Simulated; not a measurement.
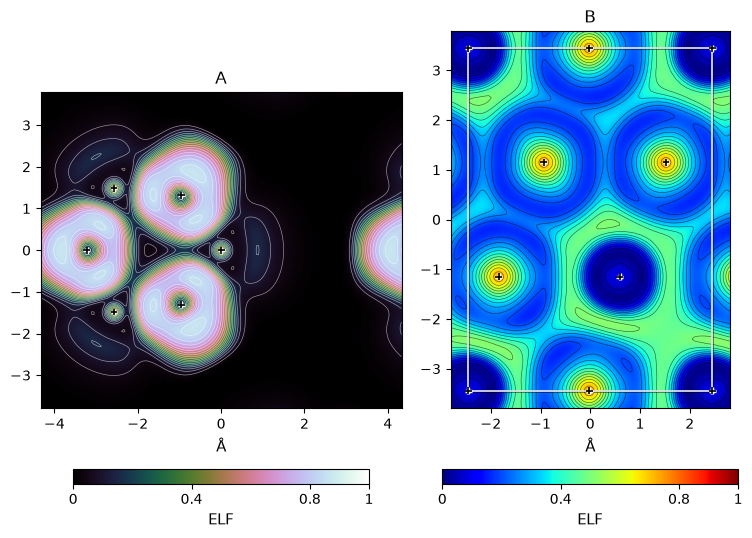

The ELF of 2 systems, each on a plane through atoms (crosses mark nuclei in the plane).

All numbers below come from DFT r2SCAN, scalar-relativistic, plane waves, PAW.

System 1: AlNi2, the (110) plane of the conventional cell. Space group P-3m1; a cell that goes back to a database of computed crystals (as listed there, or changed since), not necessarily the ambient phase; computed without spin polarisation.

System 2: SiO2, the (001) plane of the conventional cell. Space group R32; a cell that goes back to a database of computed crystals (as listed there, or changed since), not necessarily the ambient phase.

```xyz
27
Lattice="7.9570 0.0000 0.0000 -3.9785 6.8909 0.0000 0.0000 0.0000 7.8485" Properties=species:S:1:pos:R:3 pbc="T T T"
Si    1.7133    4.5940    1.3081
Si    1.7134    0.0000    3.9243
Si    5.6919    2.2970    6.5404
Si   -0.8567    6.0778    1.3081
Si   -0.8567    1.4838    3.9243
Si    3.1218    3.7808    6.5404
Si   -0.8567    3.1102    1.3081
Si    3.1218    5.4071    3.9243
Si    3.1218    0.8131    6.5404
O    -1.5152    4.5940    1.3081
O     6.4418    0.0000    3.9243
O     2.4633    2.2970    6.5404
O     0.7576    3.2817    1.3081
O    -3.2209    5.5788    3.9243
O     4.7361    0.9848    6.5404
O     0.7576    5.9061    1.3081
O     0.7576    1.3122    3.9243
O     4.7361    3.6092    6.5404
O    -1.3287    2.3013    0.0000
O     2.6498    4.5983    2.6161
O     2.6498    0.0043    5.2324
O     2.6498    4.5896    0.0000
O    -1.3287    6.8866    2.6161
O     6.6283    2.2926    5.2324
O     2.6573    0.0000    0.0000
O    -1.3211    2.2970    2.6161
O     2.6573    4.5940    5.2324
```

Q: Match each panel to its system.

A: Panel A is system 2, SiO2: the plane holds Si and O. Si–O (1.62 Å): the ELF peaks at about 0.85 between the atoms; a polar covalent bond. Panel B is system 1, AlNi2: the plane holds Al and Ni. Al–Ni (2.38 Å): the ELF is about 0.40 at the midpoint.

Wall time of the runs: r2SCAN cell relaxation (9 atoms), 24 s on 2 threads of AMD EPYC 9R45 (Zen 5); r2SCAN single point (6 atoms), 1.7 min on one thread of Intel Xeon Platinum 8259CL (Skylake/Cascade Lake). Launch command of the longer: `dft run input.yaml --threads 1 --pin off --max-ram 2560MiB --backend cpu --events-out ev --progress --plain --runs-dir out`. This isn't a like-for-like benchmark. The hosts were shared, so the times are rough. The program was a development build.
